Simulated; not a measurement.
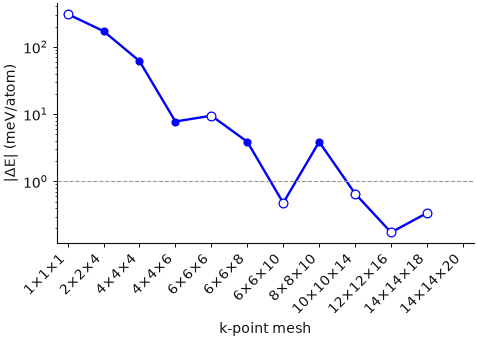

One cell, run at 12 values of the k-point mesh.
The run: Al2Cu (P4/mmm, 3 atoms in the cell), by DFT r2SCAN, scalar-relativistic, plane waves, PAW; cutoff 500 eV, Gaussian smearing of 0.1 eV.
ΔE is the free energy less its value at the densest setting, 14×14×20.
Dashed lines or grey bands mark the tolerance: 1 meV/atom.
On logarithmic panels, open markers lie below the reference value and filled ones above.

From which setting is the free energy converged to 1 meV/atom?

The free energy is within 1 meV/atom of the densest setting's value from 10×10×14 on. The agreement at 6×6×10 is by chance. It is off by 310 meV/atom at 1×1×1, 9.5 meV/atom at 6×6×6 and 3.9 meV/atom at 8×8×10. The system is metallic at this level.

Run times: 12 timed runs behind this (r2SCAN single point; inputs of 3 atoms) needed 3.3 to 72 s of wall time each (median 9.8 s), on one thread of Intel Xeon at 2.5 GHz (Skylake/Cascade Lake). The hosts were shared, and the program was a development build.
